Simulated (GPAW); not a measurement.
Consider TlCl.

Input

```
from ase.dft.bandgap import bandgap
from ase.io import read, write
from ase.units import Bohr, GPa
from gpaw import GPAW, PW
from gpaw.elf import elf_from_dft_calculation

atoms = read('POSCAR')

calc = GPAW(mode=PW(600),
            xc='PBE',
            kpts={'size': (7, 7, 7), 'gamma': True},
            occupations={'name': 'methfessel-paxton', 'order': 0, 'width': 0.014},
            nbands=19,
            convergence={'density': 1e-05, 'energy': 1e-05},
            maxiter=150,
            txt='gpaw.txt')
atoms.calc = calc
energy = atoms.get_potential_energy()
forces = atoms.get_forces()
stress = atoms.get_stress()
calc.write('gs.gpw')
write('result.traj', atoms)
print(f'Energy: {energy:.6f} eV')
print('Forces (eV/A):')
print(forces.round(4))
print('Stress (GPa):', (stress / GPa).round(3))
print('Fermi level:', round(calc.get_fermi_level(), 4), 'eV')
print(f'Gap: {bandgap(calc)[0]:.4f} eV, direct: {bandgap(calc, direct=True)[0]:.4f} eV')

# fields on the real-space grid
write('density.cube', atoms, data=calc.get_pseudo_density() * Bohr**3)
write('potential.cube', atoms, data=calc.get_electrostatic_potential())
write('elf.cube', atoms, data=elf_from_dft_calculation(calc).data)
```

Launched as:

```sh
OMP_NUM_THREADS=1 python run.py
```

Below, planes, directions and counts refer to the conventional cell (a = 3.83 Å, b = 3.83 Å, c = 3.83 Å, α = 90.00°, β = 90.00°, γ = 90.00°).

Space group Pm-3m.

All numbers below come from GPAW Kohn-Sham DFT of a periodic cell, PBE, GPAW PAW data sets (gpaw-data 1.2.1) in GPAW.

Predict the valence pseudo-density and electron localisation function between the atoms.

Tl–Cl (3.32 Å): the density is about 0.1 e/Å³ at the midpoint; the ELF is about 0.10 at the midpoint: no shared electron pair shows on this line.

Metal or insulator at this level of theory?

It is gapped, with a Kohn–Sham gap of 2.5 eV on the k-point mesh (the band edges may lie off the mesh, which would make the gap smaller).

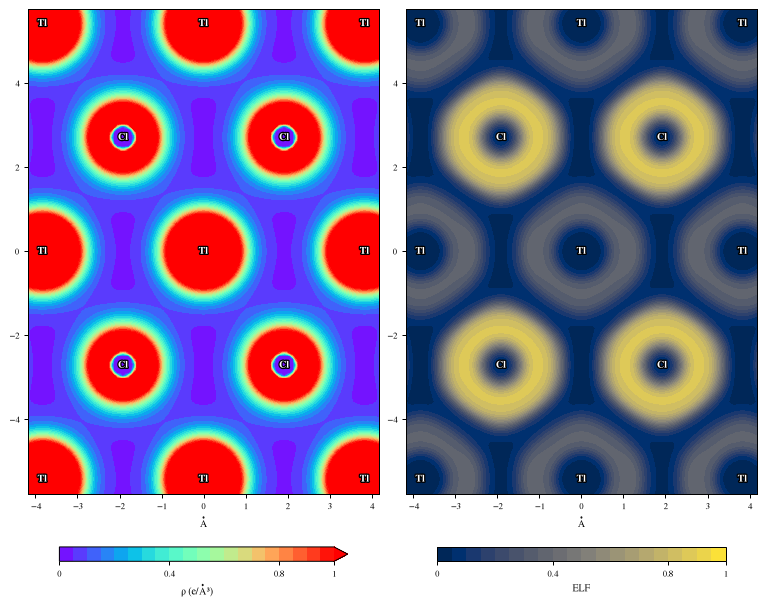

Computed valence pseudo-density and electron localisation function on the (11̄0) plane of the conventional cell, in this order. 

Core electrons are frozen (PAW), and the valence fields are smoothed inside the atomic spheres.

Cost: the PBE single point behind this (2 atoms in its input) needed 12 s of wall time on one thread of Intel Xeon at 2.7 GHz. The host was shared with other jobs, which can slow a run.
